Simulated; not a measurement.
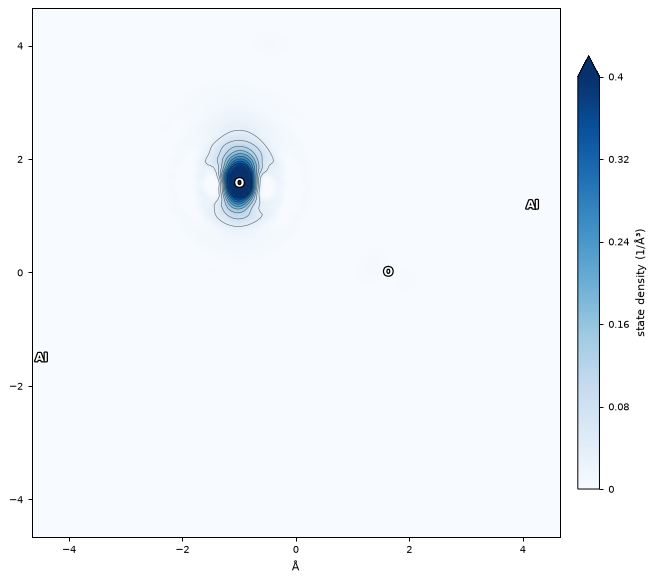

*An aluminium vacancy in Al2O3 (60-site supercell, relaxed). Density of the Kohn–Sham states between +0.86 and +1.00 eV from the Fermi level, scaled to one electron: a map on a plane through the defect site (centre) and two of its neighbours; periodic copies of the defect may show near the edges.*

Host space group Pnnm; k mesh 2×2×1, Gaussian smearing of 0.05 eV; spin-polarised. The whole host distorts in the relaxation (its database cell isn't a minimum at this level), so more than the defect changes. The host cell comes from a database of computed structures, not from a measurement. Periodic copies of the defect are only 9.4 Å apart, so its states may overlap. The defect started at one place with small seeded moments; other sites and spin states weren't tried.

Level of theory: DFT PBE, scalar-relativistic, plane waves, PAW.

Core electrons are frozen (PAW), so the fields are smoothed inside the atomic spheres.

Question: Describe this state.

Answer: The state is localised: over 95 % of it stands above the even share that like atoms far from the site hold, and about 70 % lies on the four atoms within 2.3 Å of the site, out of 59. The largest shares are on one O atom 1.9 Å from the site (70 %) and one O atom 3.4 Å from the site (25 %).
- Shares are sums over atomic cells sized by the Bader volumes.
- Projected on a minimal set of atomic orbitals, a measure other than the cells, its character is O 2p (95 %).
- The window holds 1 spin-orbital, empty, all of one spin.
- The perfect supercell's gap on this k mesh is 3.5 eV (semilocal functionals narrow gaps, and a coarse mesh can miss the band edges).

Run times: 19 s (state densities), 7.3 s (perfect supercell) and 3.6 min (neutral defect), on 4 threads of Intel(R) Xeon(R) Platinum 8488C (Sapphire Rapids), on a shared host.
